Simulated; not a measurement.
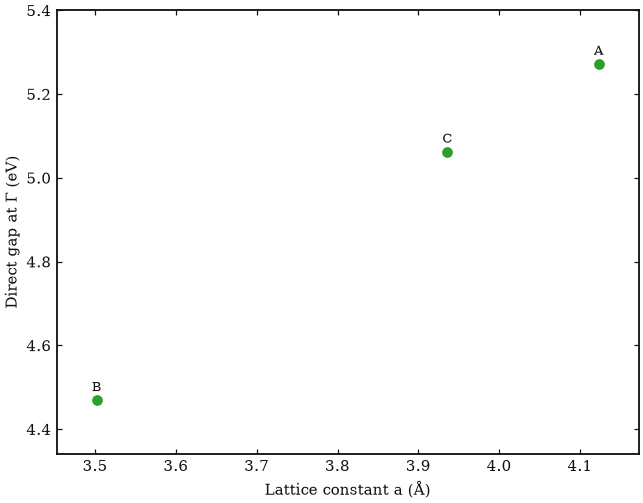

Direct gap at Γ, for three CsCl-type crystals against the lattice constant, each in its database cell. All by the program with PBE, without spin-orbit coupling, no moments; potentials: built-in PAW; built-in PAW set.

**Which letter is which compound? They are RbCl, NaCl and CsCl.**

A is CsCl; B is NaCl; C is RbCl.

**How does the value at Γ change from Na to Cs?**

NaCl 4.47, RbCl 5.06 and CsCl 5.27 eV: it rises at each step to the heavier element.

```
compound  a (Å)  k mesh  Γ (eV)  smallest gap found (eV)
    NaCl  3.502   8×8×8    4.47                     3.98
    RbCl  3.936   6×6×6    5.06                     4.97
    CsCl  4.123   6×6×6    5.27                     5.27
```

LDA, GGA and most meta-GGA functionals understate gaps. The usual form of NaCl is rocksalt. The usual form of RbCl is rocksalt. CsCl: spin-orbit coupling is left out, which matters for Cs. The cells aren't all at rest for this functional, so they lie at different pressures. In NaCl and RbCl the smallest gap is indirect or lies off these points.

Time and hardware: 3 timed runs behind this (inputs of 2 atoms) took 0.97 to 9.7 s of wall time each, on one thread of Intel Xeon at 2.3 GHz (where recorded). For example: PBE single point, 0.97 s. Some hosts were shared, so the times are rough. The program was a development build.
